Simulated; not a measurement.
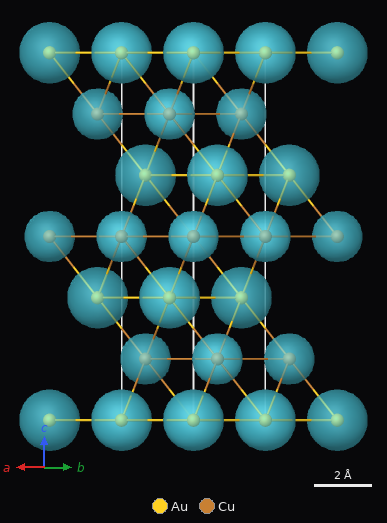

Figure. CuAu. Isosurface of the valence electron density at 0.6 e/Å³ (cyan), seen along [110]. Sticks mark near contacts.

Space group R-3m; a cell that goes back to a database of computed crystals (as listed there, or changed since), not necessarily the ambient phase; computed pressure about −17 GPa in this cell.

All numbers below come from Kohn-Sham DFT of a periodic cell, LDA, built-in PAW.

The calculation's input:

```
crystal:
  lattice:
    - [1.4620466157, 0.8441130071, 4.3121794307]
    - [-1.4620466157, 0.8441130071, 4.3121794307]
    - [0.0, -1.6882260143, 4.3121794307]
  atoms:
    - { symbol: Au, position: [0.0, 0.0, 0.0] }
    - { symbol: Cu, position: [0.5, 0.5, 0.5] }
hamiltonian:
  xc: lda
  pseudopotentials: { kind: paw }
kpoints:
  mp_grid: { grid: [11, 11, 11] }
scf:
  occupations: { method: fermi_dirac, width: 0.05 }
output:
  forces: true
  stress: true
  eigenvalues: true
  write_density: true
  write_potential: true
  elf: true
  volumetric_format: npy
```

Run with:

```sh
dft run input.yaml --threads 2 --pin off --max-ram 5632MiB --backend cpu --events-out ev --progress --plain --runs-dir out
```

Below, planes, directions and counts refer to the conventional cell (a = 2.92 Å, b = 2.92 Å, c = 12.94 Å, α = 90.00°, β = 90.00°, γ = 120.00°).

> What does this surface tell about the bonding?

At this value the density breaks into separate islands; it holds about 85 % of the electrons treated as valence (semicore included). It bridges none of the near contacts. It is pinched off along the sampled Cu–Au (2.74 Å), Cu–Cu (2.92 Å) and Au–Au (2.92 Å) contacts. On the grid the lowest density along these lines, outside the cores, is 0.26 e/Å³ (Cu–Au, 2.74 Å), 0.11 e/Å³ (Cu–Cu, 2.92 Å) and 0.27 e/Å³ (Au–Au, 2.92 Å).

> Does the calculation make it a metal, or give it a gap?

It is metallic or semimetallic at this level of theory: no gap opens.
